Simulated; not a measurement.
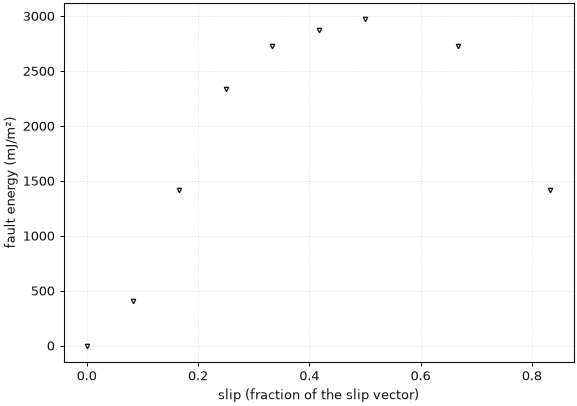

The picture above shows the fault energy against slip.

Method: rigid slide of a crystal across a plane by tilting cell vector c, one fault a cell, unrelaxed, by plane-wave density functional theory with PAW datasets, free energies less that of the undisturbed cell, pressure positive in compression; scalar-relativistic. Level: r2SCAN, no spin polarisation.

> For which of these solids was it computed?
A. ZnS, F-43m (No. 216), 19.6 Å³/atom
B. ScAl, Cmcm (No. 63), 20.2 Å³/atom
C. Al₂O₃, R3m (No. 160), 9.0 Å³/atom

A, ZnS: fault energy from 0.0 mJ/m² to 2970.4 mJ/m². The others give: ScAl, fault energy from 0.0 mJ/m² to 4695.6 mJ/m²; Al₂O₃, fault energy from 0.0 mJ/m² to 6660.4 mJ/m².

For Al₂O₃, limits of the calculation: odd k mesh can miss points on the zone edge.

For ScAl, limits of the calculation: atoms far too close at some points of the scan.

Timing: 26 of the runs behind this (r2SCAN single point; inputs of 8 to 15 atoms) took 15 to 56 s of wall time each (median 27 s), on 2 threads of AMD EPYC 9R45 (Zen 5) or Intel Xeon Platinum 8259CL (Skylake/Cascade Lake). The hosts were shared, and the program was a development build.
